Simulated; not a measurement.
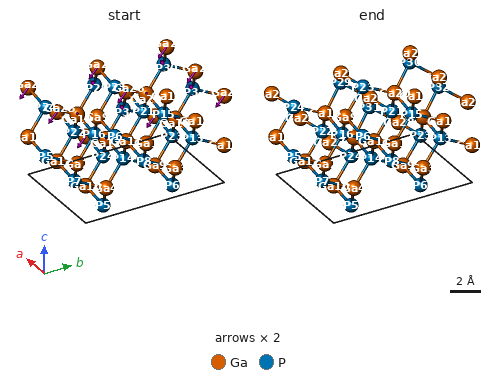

The structure of a slab of composition GaP (cut from the F-43m phase) before (left) and after (right) a constrained relaxation, at one scale. The purple arrows give the displacements, magnified 2 times.

A ball-and-stick model of the cell of the calculation, outlined in the plane, without the vacuum (origin shifted), seen from a free direction.

Case: clean slab, lower planes held. The slab is the (1 1 0) face of GaP. 16 atoms are held fixed.

Computed with an electronic-structure code, DFT PBE+D3(BJ), scalar-relativistic, plane waves, PAW. Settings: plane-wave cutoff 420 eV; k-point mesh 2 × 2 × 1; occupations gaussian; smearing width 0.05 eV; no spin polarisation; dipole correction; atoms relaxed in a fixed cell; force threshold 0.03 eV/Å; at most 70 steps.

Summarise the run.

Answer. The energy falls by 2.263 eV per cell of the calculation in 5 accepted moves (6 points after the start). The largest force component left free by the constraints goes from 1.3 to 0.0026 eV/Å. The line search rejected the trial step at point 3 of the run, counted from 0. The largest moves, 0.51 Å, are those of Ga25, Ga26, Ga27 and Ga28. Ga26 goes at 43° to the normal (−c side). Largest moves by element: Ga 0.51 Å, P 0.26 Å. The cell stays as it was. Some distances before and after: P13–Ga18 2.358 → 2.430 Å, P21–Ga26 2.358 → 2.316 Å, Ga25–P30 2.358 → 2.326 Å, Ga10–P24 2.358 → 2.384 Å. Bond angles that change, for instance: Ga18–P32–Ga25 109.5° → 92.1°, P22–Ga25–P30 109.5° → 122.8°, Ga10–P24–Ga27 109.5° → 96.2°.

Run time: a run of the PBE+D3(BJ) relaxation behind this (32 atoms in its input) took 62 s on 4 threads of AMD EPYC 9R45 (Zen 5), with a peak memory of 5.9 GiB. Launch command: `dft run input.yaml --threads 4 --pin off --max-ram 10240MiB --backend cpu --events-out ev --progress --plain --runs-dir out`. The host was shared, so the time is rough. The program was a development build.
